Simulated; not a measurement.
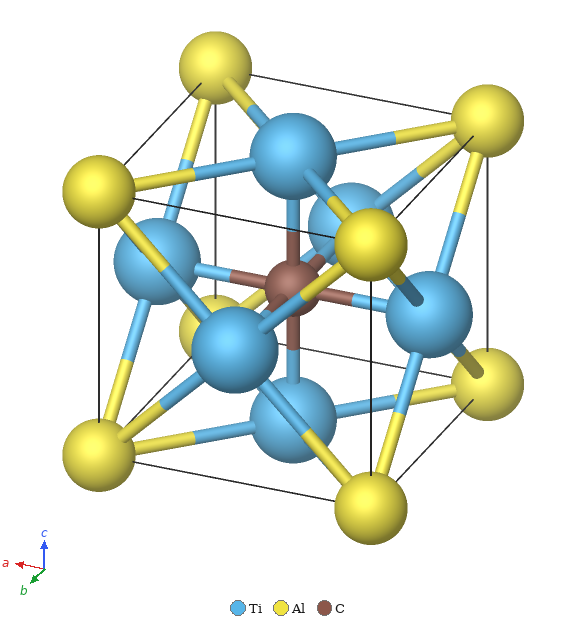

Crystal structure, ball-and-stick style, seen from a general direction. The edges of the conventional unit cell are marked.

What is this?

Composition: Ti3AlC. It is primitive cubic, space group Pm-3m (No. 221). Prototype: cubic antiperovskite. Cell content 3 Ti, 1 Al, 1 C; Z = 1. Each Ti has four Al and two C in a distorted octahedral arrangement. Al is surrounded by twelve Ti in a cuboctahedral arrangement. C is coordinated by six Ti in an octahedral arrangement. Some metal-metal contacts may not be counted. The bonds build a three-dimensional framework.

The model was built from a structure listed in the Materials Project. The cell was then strained or its atoms displaced on purpose. It was run through an electronic-structure code as a DFT input.

At this level of theory the cell isn't at rest (stretched, at -12 GPa), so its distances can differ from those at equilibrium, the more so the softer the solid.

Cost: the PBE single point behind this (5 atoms in its input) took 2.1 s on one thread of Intel Xeon 6975P-C (Granite Rapids), with a peak memory of 0.41 GiB. The host was shared, so the time is rough. The program was a development build.
